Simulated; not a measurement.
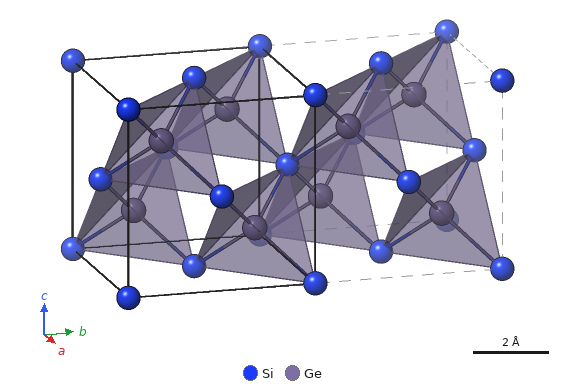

A polyhedral rendering, viewed slightly off an axis. The drawing covers 1×2×1 cells, and the solid lines enclose one conventional unit cell.

Bonds shown: Ge–Si up to 2.87 Å (cut-off distances).

The composition is SiGe.

Q: Which prototype does it follow?

A: Zinc blende (sphalerite type).

Q: Describe the environment of the Ge atoms.

A: Four Si in a tetrahedral arrangement at about 2.3 Å.

Q: What kind of network do the bonds form?

A: The bonds build a three-dimensional framework.

Q: What are the polyhedra, and do they share corners, edges or faces?

A: The polyhedra are GeSi4 tetrahedra; they share corners.

It goes back to a structure listed in the Materials Project. The cell was then strained or its atoms displaced on purpose. It went into a calculation with the program.

At this level of theory the cell isn't at rest (compressed, at 21 GPa), so its distances can differ from those at equilibrium, the more so the softer the solid.

The PBE single point behind this (2 atoms in its input) took 0.65 s of wall time on one thread (processor not recorded). Launch command: `dft run input.yaml --threads 1 --pin off --max-ram 1228MiB --backend cpu --events-out ev --progress --plain --runs-dir out`. The program was a development build.
